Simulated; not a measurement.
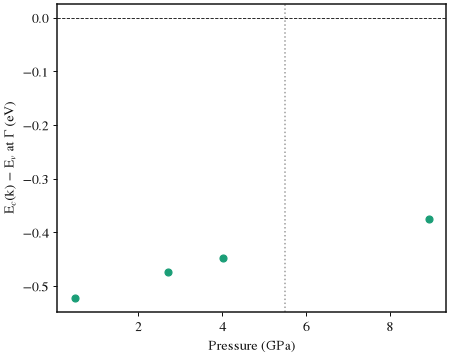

Lowest conduction level at Γ, counted from the valence-band top at Γ. A negative value at Γ means that the s-like level, then filled, lies under the p-like triplet: the bands are inverted and there is no gap. One run is left out (dotted line).

System: zincblende HgS, space group F-43m, 2 atoms in the primitive cell. The cell is scaled uniformly. PBE, built-in PAW set, no spin polarisation, no spin-orbit coupling, 8×8×8 k mesh, 420 eV cutoff, Fermi-Dirac smearing of 0.02 eV.

| pressure | Γ (eV) | volume (Å³/atom) |
| --- | --- | --- |
| 0.5 GPa | −0.52 | 26.64 |
| 2.7 GPa | −0.47 | 25.63 |
| 4.0 GPa | −0.45 | 25.13 |
| 8.9 GPa | −0.37 | 23.63 |

Q: Fill in the row for 5.5 GPa.

A: A fit through the other points gives −0.43 eV at Γ (a straight line). The run itself gives −0.42 eV, within 0.01 eV of the estimate.

Q: What is the pressure coefficient?

A: A straight line through the points has a slope of +17 at Γ (meV per GPa).

Spin-orbit coupling is left out, which matters for Hg. The usual form of HgS is cinnabar. Whether the bands of zincblende HgS are inverted is disputed; GW and measurements point to a positive gap.

Cost: 5 timed runs behind this (inputs of 2 atoms) needed 2 to 14 s of wall time each (median 2 s), on one thread (processor not recorded). The program was a development build.
